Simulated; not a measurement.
CdHg2: single-point calculation

System: CdHg2 (I4/mmm, 3 atoms in the cell).
Method: DFT RPBE, scalar-relativistic, plane waves, PAW, no spin polarisation.

The structure derives from a Materials Project entry. It belongs to a series of runs on one base structure; here: input drawn at random. Figures and captions count atoms from 1; the log counts them from 0 in places.

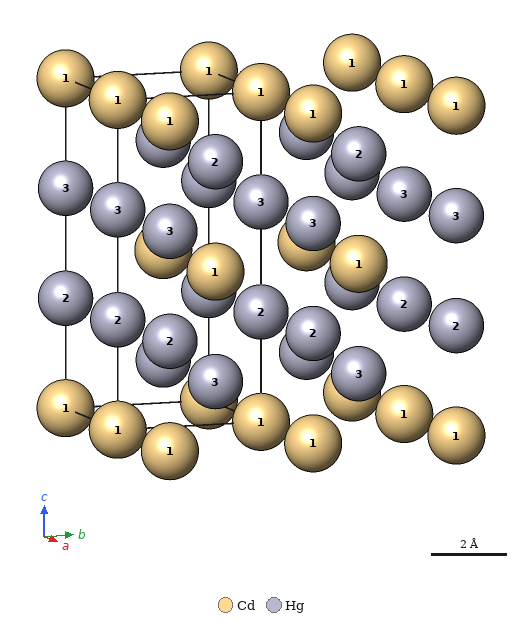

Figure 1. The structure (spheres-only view of the cell 2 times as large as that of the calculation, set on its symmetry axes, repeated 2 × 2 × 1, seen slightly off an axis; atoms are numbered from 1 in the order of the input).

### The input
```yaml
crystal:
  lattice:
    - [-2.052865, 2.052865, 4.492229]
    - [2.052865, -2.052865, 4.492229]
    - [2.052865, 2.052865, -4.492229]
  atoms:
    - { symbol: Cd, position: [0.0, 0.0, 0.0] }
    - { symbol: Hg, position: [0.333281, 0.333281, 0.0] }
    - { symbol: Hg, position: [0.666719, 0.666719, 0.0] }
basis:
  ecutwfc: 400
kpoints:
  mp_grid: { grid: [6, 6, 6] }
hamiltonian:
  xc: rpbe
scf:
  occupations: { method: gaussian, width: 0.1 }
  max_iter: 60
output:
  forces: true
  stress: true
  eigenvalues: true
```

Hardware: 1 thread of an x86-64 CPU, shared host.

Command:
```bash
dft run input.yaml --threads 1 --pin off --max-ram 1331MiB --backend cpu --events-out ev --progress --plain --runs-dir out
```

### The program's output
```
Warning: basis.ecutwfc = 400 eV is below the records' recommended 420 eV, and the density's cutoff is lower with it unless basis.ecutrho_ratio is high enough to keep the records' density cutoff: compare with a run at a higher cutoff
Engine: dft, x86_64-unknown-linux-gnu
Pseudopotentials: kind: paw
Pseudopotential: Cd, paw, valence charge 20, recommended cutoff 420 eV (normal), Cd.paw
Pseudopotential: Hg, paw, valence charge 20, recommended cutoff 420 eV (normal), Hg.paw
Functional definition: RPBE
  parameter kappa = 0.804
  parameter beta = 0.06672455060314922
  exchange = rpbe_x(kappa = kappa, mu = beta*pi^2/3)
  correlation = pbe_c(beta = beta)
Crystal: 3 atoms, lattice volume = 75.726 Å³
Basis set: ecut = 400 eV, 1363 PW (Γ), exchange–correlation on 72×72×72 points (8 copies of the dense FFT grid, shifted against one another)
Bands: 36, of which v1, the nominal top of the filled ones, is band 30 counted from 1 (29 counted from 0)
Symmetry: 16 space group operations
Space group: I4/mmm (ITA 139), of the structure as read, at distance tolerance 4.2e-5 Å
k-points: 30 of 216
Non-local potential: Cd, projectors of the file, l = 0: 3, l = 1: 2, l = 2: 2, l = 3: 1
Non-local potential: Hg, projectors of the file, l = 0: 3, l = 1: 2, l = 2: 2, l = 3: 1
PAW form: soft (Blöchl's): semilocal exchange-correlation on the pseudo side does not see the compensation charge
PAW frozen core: Cd, regenerated for the run's functional, and the local potential with it (the file was generated under x = pbe(κ = 0.804, μ = 0.2195149727645171), c = pbe(β = 0.06672455060314922))
PAW frozen core: Hg, regenerated for the run's functional, and the local potential with it (the file was generated under x = pbe(κ = 0.804, μ = 0.2195149727645171), c = pbe(β = 0.06672455060314922))
PAW one-centre angular grid: Cd, 590 points (default); XC on 64 Gauss nodes
PAW one-centre angular grid: Hg, 590 points (default); XC on 64 Gauss nodes
Initial density: superposition of atomic densities (neutral atoms: chi_scale 0, normalization atom), corrected by the library's trained network
Initial wavefunctions: pseudopotential atomic-orbital guess
Functional: x = rpbe, c = pbe(β = 0.06672455060314922)
SCF iter   1: F=—  HF=-35918.719659 eV  |F-HF|=—  |Δ(HF+E_count)|=         —  Δρ=3.10e-3  dr2=7.01e-3  ethr=1.77e-3  ⟨swp⟩=6.0  Hψ=3805  notcnv=0  defer=6
preconditioner: auto → Resta (q_TF=auto, 2.624 Å⁻¹)  ε∞=5.9  [insulator: Δε(μ)=0.118 eV  Ē_g=11.531 eV  σ=0.100 eV  W_gap=0.53  n_scr=30 (ndim 8)  ℏωp=25.6 eV  f_vac=0.000  D(μ)=0.85/eV (n_scr^D=2)  ε∞_Penn≈5.9]
SCF iter   2: F=—  HF=-35918.718929 eV  |F-HF|=—  |Δ(HF+E_count)|=   7.31e-4  Δρ=9.72e-4  dr2=6.76e-4  ethr=1.17e-5  ⟨swp⟩=2.1  Hψ=1819  notcnv=0  defer=6
SCF iter   3: F=—  HF=-35918.718848 eV  |F-HF|=—  |Δ(HF+E_count)|=   8.02e-5  Δρ=3.55e-4  dr2=5.87e-5  ethr=1.13e-6  ⟨swp⟩=2.0  Hψ=1554  notcnv=0  defer=6
SCF iter   4: F=—  HF=-35918.718893 eV  |F-HF|=—  |Δ(HF+E_count)|=   4.45e-5  Δρ=9.68e-5  dr2=5.60e-6  ethr=9.78e-8  ⟨swp⟩=2.0  Hψ=1570  notcnv=0  defer=6
SCF iter   5: F=—  HF=-35918.718894 eV  |F-HF|=—  |Δ(HF+E_count)|=   8.73e-7  Δρ=2.80e-5  dr2=7.69e-7  ethr=9.33e-9  ⟨swp⟩=2.0  Hψ=1822  notcnv=0  defer=6
SCF iter   6: F=-35918.718894 eV  HF=-35918.718894 eV  |F-HF|=1.21e-8  |Δ(HF+E_count)|=   6.26e-7  Δρ=9.80e-6  dr2=4.99e-8  ethr=1.67e-10  ⟨swp⟩=6.6  Hψ=4645  notcnv=0
SCF 1 converged in 6 iterations: F = -35918.718894 eV  dr2 = 4.99e-8
  greatest PAW one-centre occupation: 1.000 electrons in one spin orbital (limit 2), on the Hg atom at site 2 (counted from 0), in its partial waves of l = 0
```

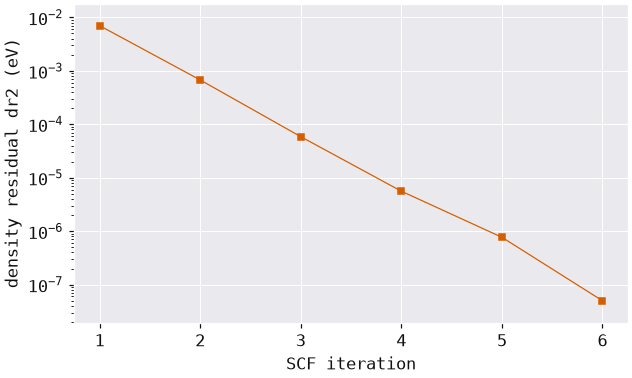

Figure 2. Convergence of the self-consistent field: density residual dr2 against the SCF iteration. The residual falls at every step.

```
SCF converged after 6 iterations
Free energy (F): -35918.718894 eV
Harris-Foulkes:  -35918.718894 eV  (|F-HF|=1.21e-8)
Internal energy: -35918.714763 eV  (E = F + TS)
E sigma→0 (E₀):  -35918.716829 eV
Entropy (-TS):   -0.004132 eV (-1.377 meV/atom)
Fermi energy:    13.258768 eV
--- Per-component energies (eV) ---
  E_band       = -1258.093217
  E_kinetic    = 1712.955401
  E_local      = -8462.368867  (includes V_loc(G=0)·N_el)
  E_nonlocal   = 173.852429
  E_hartree    = 3743.234533
  E_xc         = -619.038552
  E_vxc        = -746.532824  (∫ρ·V_xc dr)
  E_paw        = -24008.998435  (= ΣΔE_a)
  E_vpaw       = -1422.448009  (= ΣTr[D̂ρ^β])
  E_aug_tail   = 0.001866  (compensation charges beyond the density's cutoff)
  E_ewald      = -8458.126171
  E_core_change = -0.226967  (= ΣΔE_core)
  E_smearing   = -0.004132  (= −TS)
  E_closure    = 0.000000  (closes the sum)
  Σ components = -35918.718894   (vs F -35918.718894, Δ=0.00e0)
--- Forces (eV/Å), atoms counted from 1 ---
  atom   1  Cd    -0.00000000     0.00000000     0.00000000
  atom   2  Hg    -0.00000000     0.00000000    -0.01548100
  atom   3  Hg     0.00000000     0.00000000     0.01548100
  max |Σ_I F_I| component: 3.47e-18 eV/Å
--- Stress (GPa, compression-positive) ---
        2.511520      -0.000000      -0.000000
       -0.000000       2.511520      -0.000000
       -0.000000      -0.000000       1.822762
  P = ⅓ Tr σ = 2.2819 GPa (22.819 kbar)
--- Band table (eV; the first three rows and the last of 30) ---
  k-point 0: bands = ["-101.6537", "-101.6524", "-89.5054", "-50.5704", "-50.5704", "-50.5547", "-50.1620", "-50.1323", "-50.1222", "-50.1222", "-50.1135", "-50.1135", "4.3975", "4.4916", "4.5144", "4.6138", "4.6138", "4.8601", "5.9828", "6.0557", "6.2286", "6.2859", "6.2932", "6.2932", "6.4968", "6.4968", "6.7122", "6.9855", "13.6240", "14.3126", "16.5284", "16.7004", "17.6727", "17.6727", "17.8788", "17.8788"]
  k-point 1: bands = ["-101.6536", "-101.6525", "-89.5054", "-50.5704", "-50.5704", "-50.5546", "-50.1616", "-50.1335", "-50.1226", "-50.1188", "-50.1163", "-50.1133", "4.3755", "4.5172", "4.5292", "4.5467", "4.5866", "5.3234", "5.8907", "6.1124", "6.1233", "6.2400", "6.3310", "6.5072", "6.5113", "6.6390", "6.7101", "7.0605", "13.1519", "14.2362", "15.0004", "15.1985", "16.3747", "16.4430", "19.9615", "21.0446"]
  k-point 2: bands = ["-101.6535", "-101.6527", "-89.5054", "-50.5706", "-50.5706", "-50.5545", "-50.1605", "-50.1346", "-50.1233", "-50.1223", "-50.1134", "-50.1129", "4.2878", "4.4640", "4.5110", "4.5517", "4.6696", "5.5494", "6.1376", "6.1468", "6.3036", "6.3038", "6.3213", "6.5988", "6.6048", "6.6834", "7.0369", "7.6520", "11.8287", "12.5208", "14.7639", "14.9504", "15.0750", "16.6005", "16.7844", "22.7212"]
  k-point 29: bands = ["-101.6531", "-101.6530", "-89.5054", "-50.5704", "-50.5704", "-50.5543", "-50.1575", "-50.1373", "-50.1240", "-50.1240", "-50.1116", "-50.1116", "4.1951", "4.4281", "4.5751", "4.5768", "4.5768", "5.8583", "6.0298", "6.0851", "6.0851", "6.1202", "6.1923", "6.7413", "6.9249", "6.9249", "7.0203", "7.4729", "7.5526", "14.5956", "14.7798", "14.7798", "20.2337", "22.5442", "22.7869", "23.0666"]
```

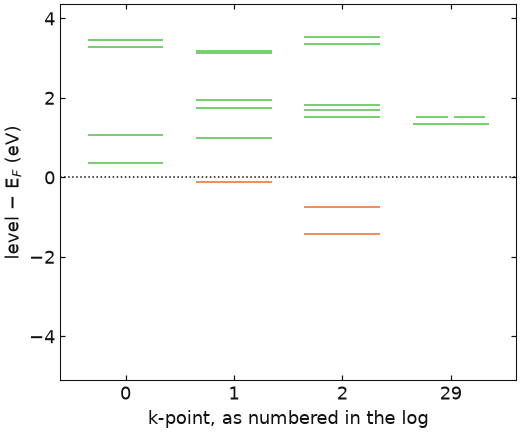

Figure 3. Kohn–Sham levels near the Fermi level (dotted) at the few k-points that the log prints; levels within 0.02 eV of each other stand side by side. The system is metallic on the full mesh.

### Results in brief

```csv
quantity,value
outcome,converged
space group (tolerance 0.01 Å),I4/mmm (139)
electrons treated,60
free energy,−35918.7189 eV
Fermi energy,13.259 eV
gap on the k-point mesh,none (metallic)
pressure,2.28 GPa
largest force (length of the vector),0.015 eV/Å
wall time,7.8 s
peak memory,0.4 GiB
```

The program warns: the cutoff is below the recommended one. Spin–orbit coupling is left out, which matters for Hg.
